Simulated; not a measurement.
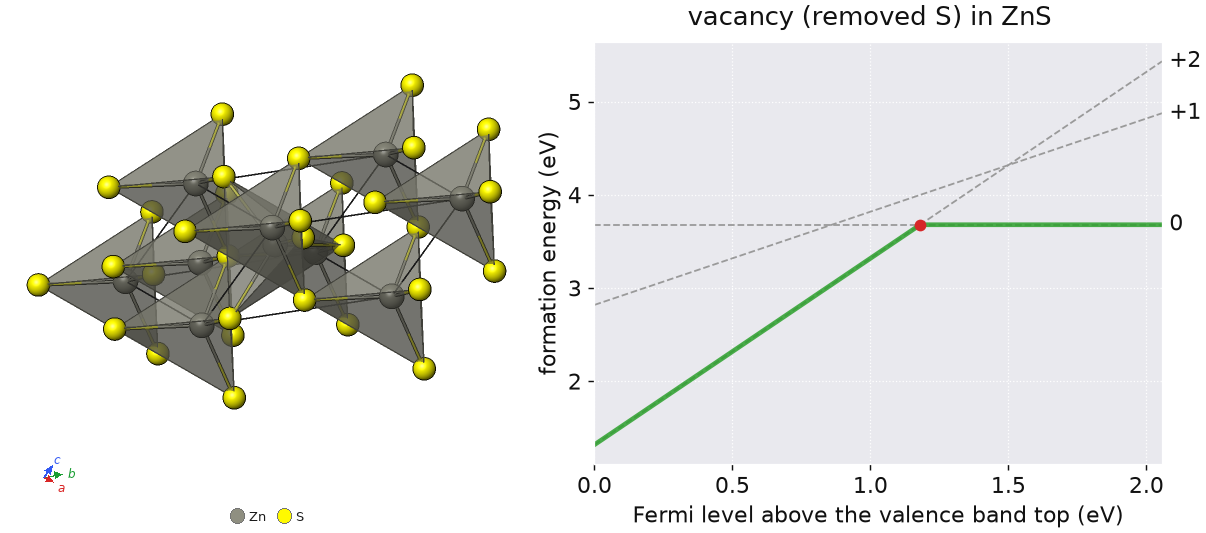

The picture above shows the formation energy of each charge state against the Fermi level for vacancy (removed S) in ZnS. The thick line follows the lowest charge state; the axis spans the host's computed gap. The cell is drawn beside the plot.

Starting cell:
```
CELL_PARAMETERS angstrom
1.92310 1.11030 9.44930
-1.92310 1.11030 9.44930
0.00000 -2.22060 9.44930
ATOMIC_POSITIONS crystal
Zn 0.00000 0.00000 0.00000
Zn 0.22230 0.22230 0.22230
Zn 0.44450 0.44450 0.44450
S 0.08333 0.08333 0.08333
S 0.52790 0.52790 0.52790
S 0.30540 0.30540 0.30540
```

Calculation: charge states of a point defect in a periodic supercell, each relaxed, energies over the elements' standard states with the Fermi level at the host's valence band top, point-charge and potential alignment terms added, no band filling term, levels over that top; plane waves with PAW datasets; energies extrapolated to zero smearing. Level: PBE, allowed.

```tsv
setting	value
host atoms in supercell	42
wave cutoff	420 eV
k mesh	2×2×2
occupations	Gaussian
smearing width	0.01 eV
k shift	(0, 0, 0) (mesh steps)
start displacement	0 Å
defect kind	vacancy
removed element	S
defect place	(0.5279, 0.5279, 0.5279) (fraction of the host cell vector)
host gap	2.057 eV
static dielectric xx yy zz	(9.14, 9.14, 9.55)
```

**At which Fermi levels does the stable charge change?**

The stable charge changes at 1.18 eV (+2/0) above the valence band top.

**Which charge is stable in p-type, intrinsic and n-type conditions?**

Of the charges run, the lowest is +2 at the valence band top, +2 at mid-gap and 0 at the conduction band bottom, 2.06 eV higher.

**Is any charge state skipped?**

Charge +1 is never the lowest although its neighbours on both sides are, a negative-U behaviour.

**What is the formation energy at mid-gap?**

With the Fermi level at mid-gap the formation energy is 3.4 eV against the elements' standard states.

Note: charged cell in a neutralising background; coarse k mesh; fractional moment from partly filled bands; narrow smearing for a metal; small supercell; symmetry that the supercell leaves at the site kept.

Wall times: PBE single point (42 atoms), 11 s; PBE relaxation (3 runs, 41 atoms), 43 s to 2.3 min each. They ran on 4 threads of Intel Xeon 6975P-C (Granite Rapids). Launch command of the longest: `dft run input.yaml --threads 4 --pin off --max-ram 10240MiB --backend cpu --events-out ev --progress --plain --runs-dir out`. The times give a sense of scale, and aren't a controlled comparison. The machines were shared, and the program was a development build.
